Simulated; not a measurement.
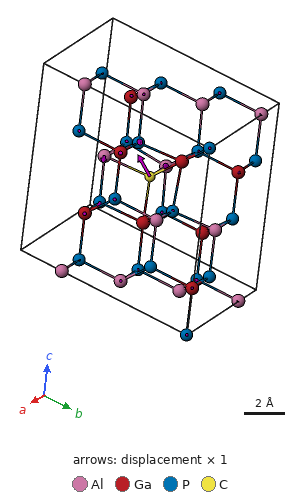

A relaxation of a defect cell of composition Al8Ga8P16C. The starting structure is drawn; purple arrows show the displacements, at their true length.

The picture is a ball-and-stick view of the cell of the calculation (origin shifted), seen slightly off an axis.

Case: C interstitial, charge +0, atoms relaxed at the host's cell.

Level of theory: DFT PBE, scalar-relativistic, plane waves, PAW.

Input
```yaml
crystal:
  lattice:
    - [-7.792150286, 0.0, 5.5019999376]
    - [7.792150286, 0.0, 5.5019999376]
    - [0.0, 7.792150286, -5.5019999376]
  atoms:
    - { symbol: Al, position: [0.0, 0.75, 0.25] }
    - { symbol: Al, position: [0.75, 0.5, 0.75] }
    - { symbol: Al, position: [0.2579050344, 0.5001024563, 0.244506123] }
    - { symbol: Al, position: [0.75, 0.0, 0.25] }
    - { symbol: Al, position: [0.5, 0.75, 0.75] }
    - { symbol: Al, position: [0.0, 0.25, 0.75] }
    - { symbol: Al, position: [0.4821646142, 0.2250941801, 0.2294003694] }
    - { symbol: Al, position: [0.25, 0.0, 0.75] }
    - { symbol: Ga, position: [0.25, 0.75, 0.0] }
    - { symbol: Ga, position: [0.0, 0.5, 0.5] }
    - { symbol: Ga, position: [0.4940816774, 0.4947519778, -0.0025960551] }
    - { symbol: Ga, position: [0.0, 0.0, 0.0] }
    - { symbol: Ga, position: [0.7558500045, 0.7658649209, 0.5122744883] }
    - { symbol: Ga, position: [0.25, 0.25, 0.5] }
    - { symbol: Ga, position: [0.75, 0.25, 0.0] }
    - { symbol: Ga, position: [0.5, 0.0, 0.5] }
    - { symbol: P, position: [0.7524435645, 0.7463823359, 0.2359799776] }
    - { symbol: P, position: [0.5005782774, 0.5005782774, 0.75] }
    - { symbol: P, position: [0.0005782774, 0.5005782774, 0.25] }
    - { symbol: P, position: [0.5005782774, 0.0005782774, 0.25] }
    - { symbol: P, position: [0.2505782774, 0.7505782774, 0.75] }
    - { symbol: P, position: [0.7505782774, 0.2505782774, 0.75] }
    - { symbol: P, position: [0.2430941899, 0.254717199, 0.2575072186] }
    - { symbol: P, position: [0.0005782774, 0.0005782774, 0.75] }
    - { symbol: P, position: [0.9994217226, 0.7494217226, 0.0] }
    - { symbol: P, position: [0.7394728007, 0.5011106388, 0.4887031204] }
    - { symbol: P, position: [0.2438576375, 0.5045273412, -0.0028794082] }
    - { symbol: P, position: [0.7494217226, 0.9994217226, 0.0] }
    - { symbol: P, position: [0.5030175714, 0.7575007586, 0.5018321191] }
    - { symbol: P, position: [0.9994217226, 0.2494217226, 0.5] }
    - { symbol: P, position: [0.4852109407, 0.2310810383, -0.014655825] }
    - { symbol: P, position: [0.2494217226, 0.9994217226, 0.5] }
    - { symbol: C, position: [0.5084278723, 0.5063855032, 0.2532171388] }
  host:
    lattice:
      - [3.896075143, 0.0, 0.0]
      - [0.0, 3.896075143, 0.0]
      - [0.0, 0.0, 5.5019999376]
    atoms:
      - { symbol: Al, position: [0.5, 0.5, 0.5] }
      - { symbol: Ga, position: [0.0, 0.0, 0.0] }
      - { symbol: P, position: [0.0, 0.5, 0.2511565549] }
      - { symbol: P, position: [0.5, 0.0, 0.7488434451] }
basis:
  ecutwfc: 420
  xc_grid: 2
kpoints:
  mp_grid: { grid: [2, 2, 2], shift: [0.5, 0.5, 0.5] }
hamiltonian:
  xc: pbe
scf:
  occupations: { method: gaussian, width: 0.01 }
output:
  forces: true
  stress: false
  eigenvalues: true
  charged_corrections:
    defect_position: [0.5, 0.5, 0.25]
    epsilon: [[11.5754, 0.0, 0.0], [0.0, 11.5754, 0.0], [0.0, 0.0, 11.6347]]
  write_density: true
  write_potential: true
  elf: true
  volumetric_format: npy
relax:
  adjacent_minimum: "off"
  f_tol: 0.025
  max_steps: 45
```

Command:
```bash
dft run input.yaml --threads 4 --pin off --max-ram 10240MiB --backend cpu --events-out ev --progress --plain --runs-dir out
```

**What happened in the run?**

The energy falls by 3.005 eV per cell of the calculation in 14 accepted moves (15 points after the start). Largest force component: 1.7 eV/Å at the start, 0.01 eV/Å at the end. The line search rejected the trial step at point 11 of the run, counted from 0. C33 moves most: 1.33 Å along [−1 −2 1]. By element the largest moves are C 1.33 Å, Al 0.45 Å, P 0.42 Å, Ga 0.25 Å. The cell doesn't change. Near-neighbour distances that change, for instance: Ga11–C33 2.361 → 3.512 Å, P23–C33 2.870 → 1.867 Å, P26–C33 2.600 → 1.885 Å, Ga13–C33 2.438 → 3.048 Å. Near contacts open: Ga11–C33 (2.36 → 3.51 Å). Bond angles that change, for instance: P19–Al3–C33 177.3° → 147.2°, P27–Al3–C33 75.4° → 105.3°, P23–Al7–P26 101.3° → 79.5°. Cost: 5.1 min on 4 threads of Intel(R) Xeon(R) Platinum 8259CL CPU @ 2.50GHz (Skylake/Cascade Lake), on a shared host, peak memory 2.1 GiB.
